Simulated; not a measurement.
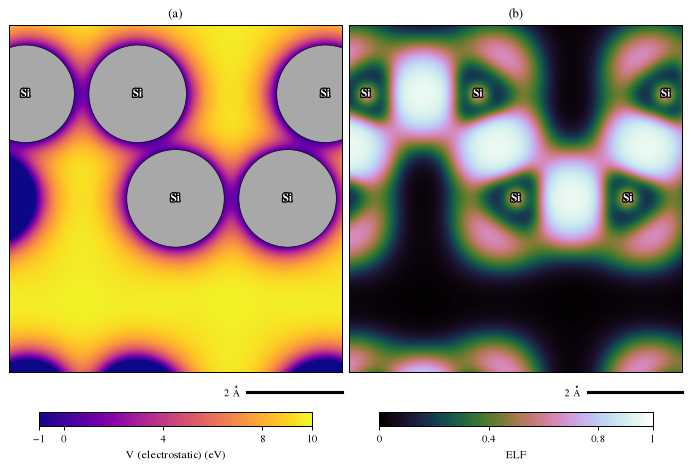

Figure 1: Si. (a) electrostatic potential energy of an electron; (b) ELF on the (110) plane of the conventional cell. Grey discs cover the atomic cores in the potential map.

Space group P6₃/mmc; a cell that goes back to a database of computed crystals (as listed there, or changed since), not necessarily the ambient phase.

Method: DFT r2SCAN, scalar-relativistic, plane waves, PAW.

Core electrons are frozen (PAW), and the valence fields are smoothed inside the atomic spheres.

```cif
data_structure
_symmetry_space_group_name_H-M 'P 1'
_symmetry_Int_Tables_number 1
_cell_length_a 3.8319
_cell_length_b 3.8319
_cell_length_c 6.3418
_cell_angle_alpha 90.000
_cell_angle_beta 90.000
_cell_angle_gamma 120.000
_cell_volume 80.64
loop_
_atom_site_label
_atom_site_type_symbol
_atom_site_fract_x
_atom_site_fract_y
_atom_site_fract_z
_atom_site_occupancy
Si1 Si 0.33333 0.66667 0.06309 1
Si2 Si 0.66667 0.33333 0.56309 1
Si3 Si 0.33333 0.66667 0.43691 1
Si4 Si 0.66667 0.33333 0.93691 1
```

Read the bonding off the picture.

Answer. The plane passes through Si nuclei. Si–Si (2.35 Å): the ELF peaks at about 0.95 between the atoms, as expected for a shared electron pair. Outside the cores the potential energy rises away from the atoms and is highest about 2.5 Å from the nearest atoms; its zero is arbitrary.

Does the calculation make it a metal, or give it a gap?

Answer. It is gapped, with a Kohn–Sham gap of 0.61 eV at the computed k-points (the band edges may lie off the mesh, which would make the gap smaller).

A run of the r2SCAN single point behind this (4 atoms in its input) took 23 s on one thread of Arm Neoverse N1, with a peak memory of 0.54 GiB. Launch command: `dft run input.yaml --threads 1 --pin off --max-ram 2560MiB --backend cpu --events-out ev --progress --plain --runs-dir out`. The host was shared, and the program was a development build.
